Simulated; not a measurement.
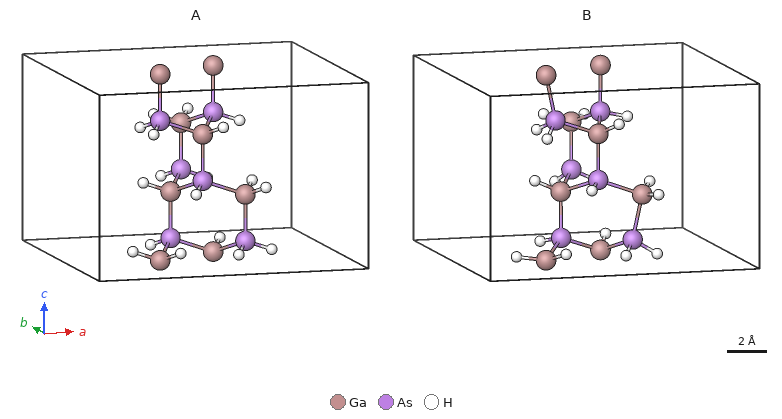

Two geometries of a wire of composition GaAsH$_{3}$, drawn at one scale. One is the start of a relaxation, the other its converged end. A ball-and-stick model of the cell of the calculation, with the vacuum cut short, seen slightly off an axis.

Theory: DFT PBEsol, scalar-relativistic, plane waves, PAW. Settings: plane-wave cutoff 420 eV; k-point mesh 1 × 1 × 4; occupations gaussian; smearing width 0.05 eV; no spin polarisation; cell relaxed at fixed a, b, alpha, beta, gamma; force threshold 0.02 eV/Å; at most 45 steps.

> Which of the two is the end point?

Structure B is the relaxed one. Case: wire along [1 1 1], 12 atoms a period, capped with H. The largest moves relative to the centre of the atoms, 0.50 Å, are those of H atoms. By element the largest moves are H 0.50 Å, Ga 0.33 Å, As 0.26 Å. Along the periodic axis the drawn cell goes c 9.800 → 9.739 Å (−0.6 %). Near-neighbour distances that change, for instance: As–Ga 2.450 → 2.488 Å, Ga–H 1.570 → 1.552 Å, As–Ga 2.450 → 2.438 Å, As–H 1.520 → 1.514 Å. Bond angles that change, for instance: H–Ga–H 109.5° → 125.9°, Ga–As–Ga 109.5° → 122.8°, H–As–H 109.5° → 96.7°. Over 11 accepted moves (13 points after the start) the energy falls by 0.894 eV per cell of the calculation. The largest force component goes from 0.7 to 0.013 eV/Å. The line search rejected the trial step at point 5 of the run, counted from 0. The SCF was repeated once at an unchanged geometry on a basis and grid sized afresh for the cell, which shifted the energy by 1.5 meV per cell of the calculation at most.

Cost: the PBEsol cell relaxation behind this (30 atoms in its input) took 8.2 min of wall time on 4 threads of Arm Neoverse V1, with a peak memory of 3.7 GiB. Launch command: `dft run input.yaml --threads 4 --pin off --max-ram 11264MiB --backend cpu --events-out ev --progress --plain --runs-dir out`. The host was shared, and the program was a development build.
